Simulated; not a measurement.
**WS₂: band-structure calculation**

The run: band-structure calculation of WS₂ (P-6m2, 3 atoms in the cell). Method and program: DFT PBE+D3(BJ), scalar-relativistic, plane waves, PAW, no spin polarisation.

The structure derives from a Materials Project entry. Figures and captions count atoms from 1; the log counts them from 0 in places.

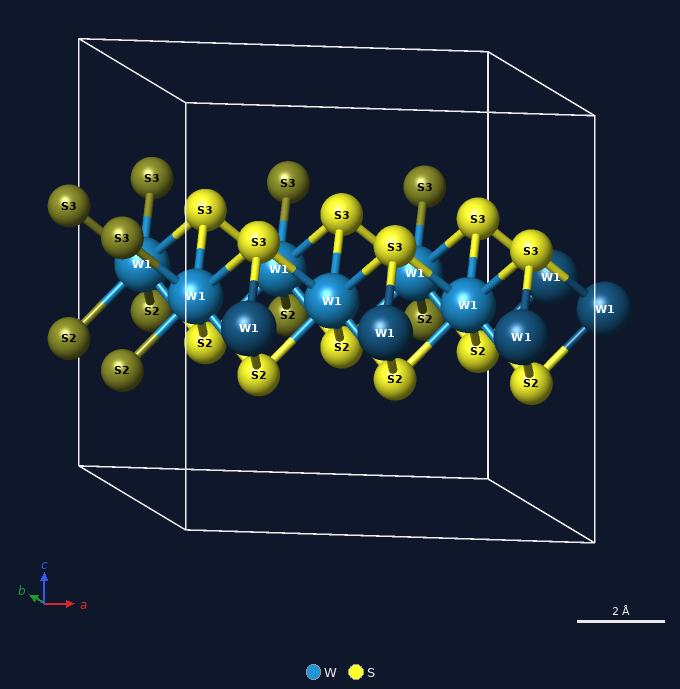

Figure 1. The structure (ball-and-stick view of the 3 × 2 repeat of the cell, with the vacuum cut short, seen slightly off an axis; neighbours outside the cell are drawn fainter; atoms are numbered from 1 in the order of the input).

**Input**
```yaml
crystal:
  lattice:
    - [3.1597166908, 0.0, 0.0]
    - [-1.5798583454, 2.736394923, 0.0]
    - [0.0, 0.0, 16.9394672486]
  atoms:
    - { symbol: W, position: [0.3333333333, 0.6666666667, 0.0] }
    - { symbol: S, position: [0.6666666667, 0.3333333333, 0.9069626209] }
    - { symbol: S, position: [0.6666666667, 0.3333333333, 0.0930373791] }
basis:
  ecutwfc: 420
kpoints:
  mp_grid: { grid: [12, 12, 2] }
  band_path:
    path:
      - [[0.0, 0.0, 0.0], [0.5, 0.0, 0.0], [0.33333333, 0.33333333, 0.0], [0.0, 0.0, 0.0], [0.0, 0.0, 0.5], [0.5, 0.0, 0.5], [0.33333333, 0.33333333, 0.5], [0.0, 0.0, 0.5]]
      - [[0.5, 0.0, 0.5], [0.5, 0.0, 0.0]]
      - [[0.33333333, 0.33333333, 0.5], [0.33333333, 0.33333333, 0.0]]
    npoints: 14
hamiltonian:
  xc: pbe
  dispersion: d3bj
scf:
  occupations: { method: gaussian, width: 0.02 }
  n_extra_bands: 7
output:
  forces: true
  stress: true
  eigenvalues: true
  populations: true
  dos: { projected: true, de: 0.02, nscf_kmesh: { grid: [18, 18, 3] } }
  bader: true
  write_density: true
  write_potential: true
  elf: true
  volumetric_format: npy
```

Run as:
```bash
dft run input.yaml --threads 1 --pin off --max-ram 2560MiB --backend cpu --events-out ev --progress --plain --runs-dir out
```

**The program's output**
```
scf.n_extra_bands = 7 over 13 filled bands (N_el = 26.0): the run solves 20 bands
Engine: dft, aarch64-unknown-linux-gnu
Pseudopotentials: kind: paw
Pseudopotential: W, paw, valence charge 14, recommended cutoff 420 eV (normal), W.paw
Pseudopotential: S, paw, valence charge 6, recommended cutoff 420 eV (normal), S.paw
Functional definition: PBE
  parameter kappa = 0.804
  parameter beta = 0.06672455060314922
  exchange = pbe_x(kappa = kappa, mu = beta*pi^2/3)
  correlation = pbe_c(beta = beta)
Crystal: 3 atoms, lattice volume = 146.463 Å³
Basis set: ecut = 420 eV, 2841 PW (Γ), exchange–correlation on 48×48×240 points (8 copies of the dense FFT grid, shifted against one another)
Bands: 20, of which v1, the nominal top of the filled ones, is band 13 counted from 1 (12 counted from 0)
Symmetry: 12 space group operations
Space group: P-6m2 (ITA 187), of the structure as read, at distance tolerance 5.3e-5 Å
k-points: 38 of 288 (time reversal used)
Non-local potential: W, projectors of the file, l = 0: 3, l = 1: 2, l = 2: 2, l = 3: 1
Non-local potential: S, projectors of the file, l = 0: 2, l = 1: 2, l = 2: 2
PAW form: soft (Blöchl's): semilocal exchange-correlation on the pseudo side does not see the compensation charge
PAW one-centre angular grid: W, 590 points (default); XC on 64 Gauss nodes
PAW one-centre angular grid: S, 110 points (default); XC on 64 Gauss nodes
Initial density: superposition of atomic densities (neutral atoms: chi_scale 0, normalization atom), corrected by the library's trained network
Initial wavefunctions: pseudopotential atomic-orbital guess
Functional: x = pbe(κ = 0.804, μ = 0.2195149727645171), c = pbe(β = 0.06672455060314922)
SCF iter   1: F=—  HF=-12192.356484 eV  |F-HF|=—  |Δ(HF+E_count)|=         —  Δρ=3.53e-3  dr2=2.18e-2  ethr=1.77e-3  ⟨swp⟩=9.0  Hψ=5242  notcnv=0  defer=4
preconditioner: auto → none  [insulator: Δε(μ)=1.921 eV  Ē_g=10.353 eV  σ=0.020 eV  W_gap=1.00  n_scr=10 (ndim 8)  ℏωp=13.0 eV  f_vac=0.608  D(μ)=0.00/eV (n_scr^D=0)  ε∞_Penn≈2.6]
SCF iter   2: F=—  HF=-12192.368116 eV  |F-HF|=—  |Δ(HF+E_count)|=   1.16e-2  Δρ=3.65e-3  dr2=6.30e-2  ethr=8.39e-5  ⟨swp⟩=4.3  Hψ=1927  notcnv=0  defer=98
SCF iter   3: F=—  HF=-12192.359583 eV  |F-HF|=—  |Δ(HF+E_count)|=   8.53e-3  Δρ=1.33e-3  dr2=2.19e-3  ethr=8.39e-5  ⟨swp⟩=3.0  Hψ=1209  notcnv=0  defer=98
SCF iter   4: F=—  HF=-12192.361354 eV  |F-HF|=—  |Δ(HF+E_count)|=   1.77e-3  Δρ=2.77e-4  dr2=5.84e-5  ethr=8.43e-6  ⟨swp⟩=2.1  Hψ=1103  notcnv=0  defer=98
SCF iter   5: F=—  HF=-12192.361402 eV  |F-HF|=—  |Δ(HF+E_count)|=   4.79e-5  Δρ=7.07e-5  dr2=2.10e-6  ethr=2.25e-7  ⟨swp⟩=2.9  Hψ=1407  notcnv=0  defer=98
SCF iter   6: F=—  HF=-12192.361409 eV  |F-HF|=—  |Δ(HF+E_count)|=   6.99e-6  Δρ=9.95e-6  dr2=1.10e-7  ethr=8.06e-9  ⟨swp⟩=2.2  Hψ=1145  notcnv=0  defer=98
iter 7 met the thresholds in force, and the SCF goes on: an eigenvalue changes by 16.71 meV, over its tolerance of 10.00 meV (output.eigenvalues, Limitations)
SCF iter   7: F=-12192.361409 eV  HF=-12192.361409 eV  |F-HF|=1.74e-8  |Δ(HF+E_count)|=   1.39e-7  Δρ=1.73e-6  dr2=3.03e-9  ethr=3.85e-10  ⟨swp⟩=19.3  Hψ=6876  notcnv=0
SCF iter   8: F=-12192.361409 eV  HF=-12192.361409 eV  |F-HF|=1.45e-9  |Δ(HF+E_count)|=   1.69e-8  Δρ=4.38e-7  dr2=4.86e-10  ethr=1.17e-11  ⟨swp⟩=9.8  Hψ=5099  notcnv=0
SCF 1 converged in 8 iterations: F = -12192.361409 eV  dr2 = 4.86e-10
  greatest PAW one-centre occupation: 1.000 electrons in one spin orbital (limit 2), on the W atom at site 0 (counted from 0), in its partial waves of l = 0
NSCF: frozen V_eff on 129 k-points
NSCF: frozen V_eff on 74 k-points
WARN: The output density's exchange-correlation potential varies sharply where the density is thin. Do not read a vacuum level from v_tot or v_xc, or from such a field of the output density. On a cell that repeats whose density bears no net charge and no dipole along the vacuum's axis use v_es (v_loc + v_h of the components); under efield.dipole_correction with no amplitude use v_es + v_field, which holds any external_charges[].barrier, or the levels of the report's work_function block, which leave it out; under a non-zero efield.amplitude the vacuum is tilted and has no level; on a cell that repeats and bears such a dipole with no correction it is tilted too, and efield.dipole_correction with no amplitude gives each side of its ramp a level where efield: is served; in a cell that repeats whose density bears a net charge (total_charge, or a fill off its count) it is curved and has none; of a slab under crystal.periodic whose density bears no net charge use v_es, which has a level on each side, short of where the two are joined; of another it falls or rises all the way out and has none; of a slab beside external_charges read slab_vacuum_level instead, which it has where they leave it neutral. The grid or the basis barely resolves most such structure, and the values can differ between equally converged runs; as a rule a tighter scf.convergence.dr2_threshold does not remove it. Where the density itself ripples (under the LDA too) a higher basis.ecutwfc lessens it. The files hold the spikes' plane waves up to the density's cutoff. Files: v_tot_of_output_density and the like, and their columns of v_z.tsv (output.write_potential); v_xc_of_output_density and the like, and their columns of v_comp_z.tsv (output.write_potential_components). Measured: with its Gaussian average of σ = 0.25 Å subtracted twice, the exchange-correlation potential is over 0.1 eV at 8 of the grid points where the equally averaged density (valence and model cores) is under 1e-3 e/Å³, and 0.225 eV at the most among them, at an averaged density of 1.3e-8 e/Å³. See output.write_potential in the manual, Limitations
SCF converged after 8 iterations
an eigenvalue changed by more than its tolerance at an iteration that met the thresholds in force, so the SCF went on 1 time: the last check found none over its tolerance
Free energy (F): -12192.361409 eV
Harris-Foulkes:  -12192.361409 eV  (|F-HF|=1.45e-9)
Internal energy: -12192.361409 eV  (E = F + TS)
E sigma→0 (E₀):  -12192.361409 eV
Fermi energy:    1.370917 eV
--- Per-component energies (eV) ---
  E_band       = -463.531235
  E_kinetic    = 666.288424
  E_local      = -12495.355740  (includes V_loc(G=0)·N_el)
  E_nonlocal   = 57.290117
  E_hartree    = 5929.144063
  E_xc         = -462.116123
  E_vxc        = -414.953009  (∫ρ·V_xc dr)
  E_paw        = -9763.127172  (= ΣΔE_a)
  E_vpaw       = -135.090955  (= ΣTr[D̂ρ^β])
  E_aug_tail   = -0.000062  (compensation charges beyond the density's cutoff)
  E_ewald      = 3876.447454
  E_disp       = -0.932371  (pairwise vdW)
  E_smearing   = -0.000000  (= −TS)
  E_closure    = 0.000000  (closes the sum)
  Σ components = -12192.361409   (vs F -12192.361409, Δ=0.00e0)
--- Forces (eV/Å), atoms counted from 1 ---
  atom   1  W      0.00000000     0.00000000    -0.00000000
  atom   2  S     -0.00000000    -0.00000000     0.00093764
  atom   3  S      0.00000000     0.00000000    -0.00093764
  max |Σ_I F_I| component: 2.31e-17 eV/Å
--- Stress (GPa, compression-positive) ---
       -0.015173       0.000000      -0.000000
        0.000000      -0.015173       0.000000
       -0.000000       0.000000      -0.016978
  P = ⅓ Tr σ = -0.0158 GPa (-0.158 kbar)
--- Band table (eV; the first three rows and the last of 38) ---
  k-point 0: bands = ["-73.5187", "-37.8133", "-37.6358", "-37.6358", "-14.4173", "-12.7840", "-6.0078", "-2.4033", "-2.4033", "-1.7808", "-1.1559", "-1.1559", "0.2800", "3.3504", "3.3504", "3.4825", "3.4825", "5.4038", "5.8524", "6.0250"]
  k-point 1: bands = ["-73.5187", "-37.8132", "-37.6358", "-37.6358", "-14.4173", "-12.7840", "-6.0078", "-2.4033", "-2.4033", "-1.7808", "-1.1559", "-1.1559", "0.2800", "3.3504", "3.3504", "3.4825", "3.4825", "5.4735", "5.6470", "6.1903"]
  k-point 2: bands = ["-73.5175", "-37.8088", "-37.6604", "-37.6415", "-14.2999", "-12.7401", "-5.8669", "-2.7074", "-2.2880", "-2.1513", "-1.3406", "-0.9939", "0.2308", "3.1856", "3.2479", "3.3784", "3.5666", "5.6634", "5.9919", "6.4366"]
  k-point 37: bands = ["-73.4978", "-37.9031", "-37.8683", "-37.7381", "-11.8998", "-11.8281", "-5.4116", "-4.9878", "-4.1152", "-3.4837", "-2.8756", "-2.0168", "0.4115", "2.3303", "3.7048", "4.4817", "6.0487", "7.0188", "7.5336", "9.6984"]
--- Löwdin populations: 3 sites ---
  site symbol       q [e]
     0      W     13.5362
     1      S      6.1119
     2      S      6.1119
  spilling = 0.009235 (of n_electrons = 26.000000)
--- Bader charges: 3 sites ---
  site symbol  charge [e]  shift [e]
     0      W      1.3715     0.0050
     1      S     -0.6858     0.0025
     2      S     -0.6857     0.0025
  estimated error of the sums over rays = 7.2e-4 e
```

**File populations.tsv**
```
# site	symbol	l	j	q
# orbitals = lowdin
# n_electrons = 26.000000
# spilling = 0.009235
0	W	0_5S	-	1.976941
0	W	0_6S	-	0.603868
0	W	1_5P	-	5.996077
0	W	2_5D	-	4.959282
1	S	0_3S	-	1.781178
1	S	1_3P	-	4.330682
2	S	0_3S	-	1.781178
2	S	1_3P	-	4.330682
```

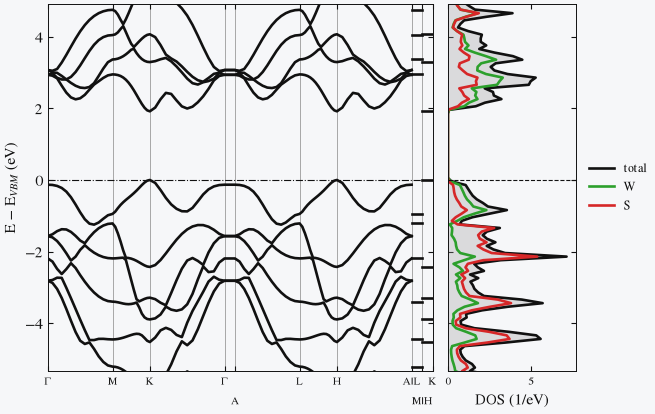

Figure 2. Band structure along Γ–M–K–Γ–A–L–H–A|L–M|H–K and density of states (projected on Löwdin-orthogonalised atomic shells), with energies from the valence-band top. There is a gap of 1.92 eV on this path, direct, at K.

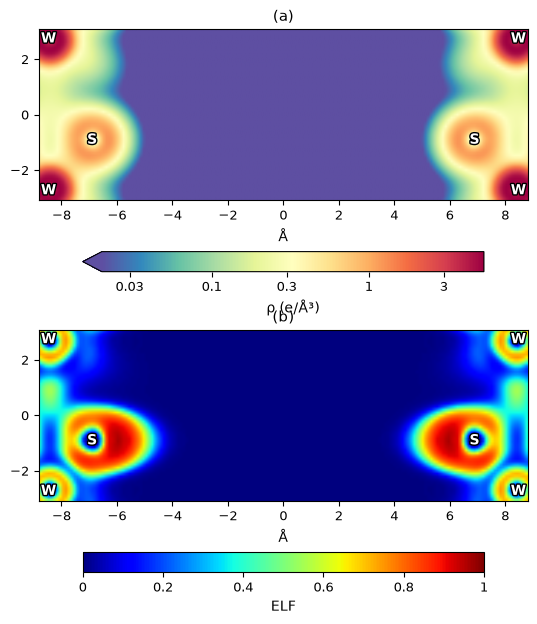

Figure 3. (a) valence electron density; (b) electron localisation function on the (110) plane of the conventional cell. The section cuts through W and S sites. W–S (2.41 Å): the density is about 0.63 e/Å³ at the midpoint; the ELF is about 0.50 at the midpoint. The density dies away to nearly zero in the voids. The strong features right at W lie inside the PAW spheres (semicore, d or f shells) and say nothing about bonding. The plotted fields are those of the smooth pseudo-waves, so they aren't physical inside the PAW spheres.

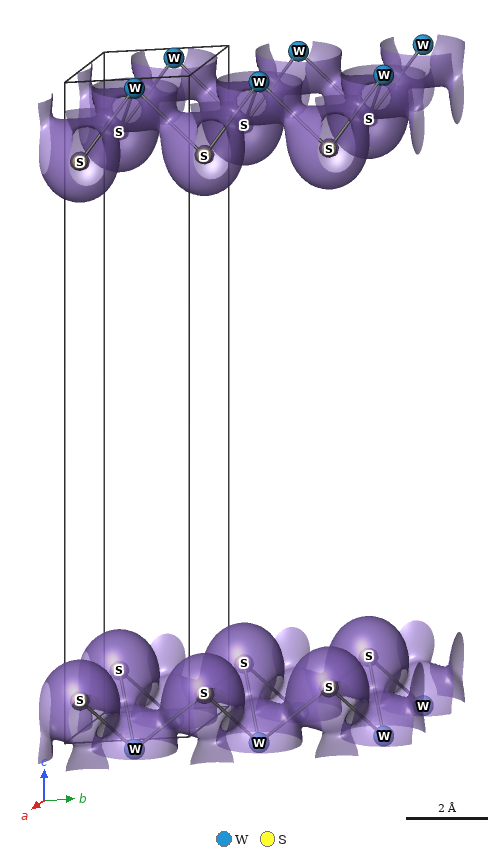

Figure 4. Isosurface of the valence electron density at 0.5 e/Å³ (purple), seen at an oblique angle. Sticks mark near contacts. The outline is the cell set on symmetry axes. At this value the density is joined into sheets; it holds about 70 % of the electrons treated as valence (semicore included). On the grid the lowest density along these lines, outside the cores, is 0.63 e/Å³ (W–S, 2.41 Å).

**Results in brief**

- outcome: converged
- space group (tolerance 0.01 Å): P-6m2 (187)
- electrons treated: 26
- free energy: −12192.3614 eV
- Fermi energy: 1.371 eV
- gap on the k-point mesh: 1.92 eV
- gap on the band path: 1.92 eV
- pressure: −0.02 GPa
- largest force (length of the vector): 0.001 eV/Å
- hardware: 1 thread of Arm Neoverse V2, 24 GiB of memory available, shared host
- wall time: 53 s
- peak memory: 0.49 GiB

**Remarks**

The program warns: the exchange-correlation potential is rough where the density is thin. Spin–orbit coupling is left out, which matters for W.
